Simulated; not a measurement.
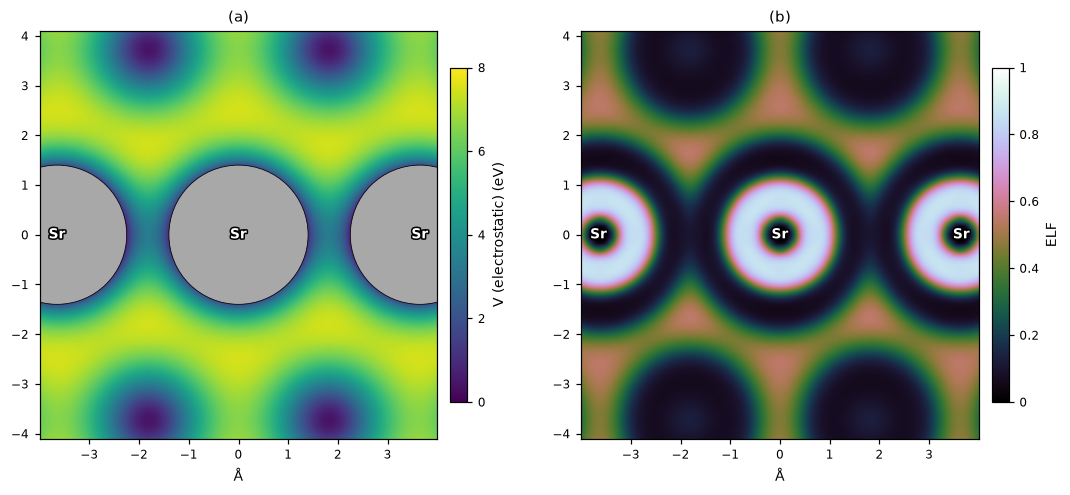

Figure 1: Sr. (a) electrostatic potential (local pseudopotential plus Hartree) felt by an electron; (b) electron localisation function on the (010) plane of the conventional cell. Grey discs cover the atomic cores in the potential map.

Space group Cmcm; changed on purpose from its base cell (strain +e along x and -e along y -0.1100, strain +e along z and -e/2 along x and y +0.0700).

Theory: DFT PBE, scalar-relativistic, plane waves, PAW.

Input file:

```
crystal:
  lattice:
    - [3.6489318783, 0.0, 0.0]
    - [-1.8244659392, 3.9731845392, 0.0]
    - [0.0, 0.0, 7.5042481023]
  atoms:
    - { symbol: Sr, position: [0.3333333333, 0.6666666667, 0.25] }
    - { symbol: Sr, position: [0.6666666667, 0.3333333333, 0.75] }
basis:
  ecutwfc: 420
kpoints:
  mp_grid: { grid: [12, 12, 6] }
hamiltonian:
  xc: pbe
scf:
  occupations: { method: gaussian, width: 0.15 }
output:
  forces: true
  stress: true
  eigenvalues: true
  write_density: true
  write_potential: true
  elf: true
  volumetric_format: npy
```

Command:

```sh
dft run input.yaml --threads 1 --pin off --max-ram 2048MiB --backend cpu --events-out ev --progress --plain --runs-dir out
```

Below, planes, directions and counts refer to the conventional cell (a = 3.65 Å, b = 7.95 Å, c = 7.50 Å, α = 90.00°, β = 90.00°, γ = 90.00°).

Interpret the plot.

The plane passes through Sr nuclei. Sr–Sr (3.65 Å): the ELF is about 0.10 at the midpoint; no shared electron pair shows on this line. The features right at Sr lie inside the PAW spheres, where the map follows smoothed inner orbitals and isn't to be read closely. Outside the cores the potential energy rises away from the atoms and is highest about 2.5 Å from the nearest atoms; its zero is arbitrary.

Timing: the PBE single point behind this (2 atoms in its input) took 17 s of wall time on one thread of Arm Neoverse V1. The host was shared, and the program was a development build.
